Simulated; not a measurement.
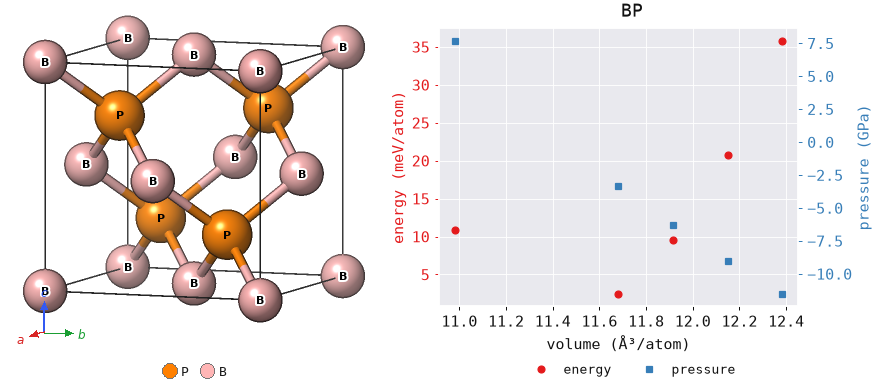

The figure shows the energy and pressure against volume for BP, space group F-43m (No. 216). The conventional cell is drawn beside the plot.

Cell as given: a = 3.209 Å, b = 3.209 Å, c = 3.209 Å, α = 60.00°, β = 60.00°, γ = 60.00°; 2 atoms.

Calculation: plane-wave DFT, no spin polarisation; energies at scaled volumes of the given cell, shape and fractions fixed, counted from the fit's minimum, third-order Birch-Murnaghan fit. Level: PBE with D3(BJ).

- k mesh: 10×10×10
- occupations: Fermi–Dirac
- smearing width: 0.05 eV
- potentials: built-in PAW
- wave cutoff: 420 eV
- density cutoff: 1680 eV

The points at volume 11.21 Å³/atom and 11.45 Å³/atom are left out of the plot. What values does the calculation give there?

```csv
volume (Å³/atom),energy (meV/atom),pressure (GPa)
11.21,2.60,3.64
11.45,0.01,-0.01
```

Cost: a run of the PBE+D3(BJ) equation of state behind this (2 atoms in its input) took 7.4 s (wall time) on 2 threads of Intel Xeon Platinum 8259CL (Skylake/Cascade Lake). The host was shared, and the program was a development build.
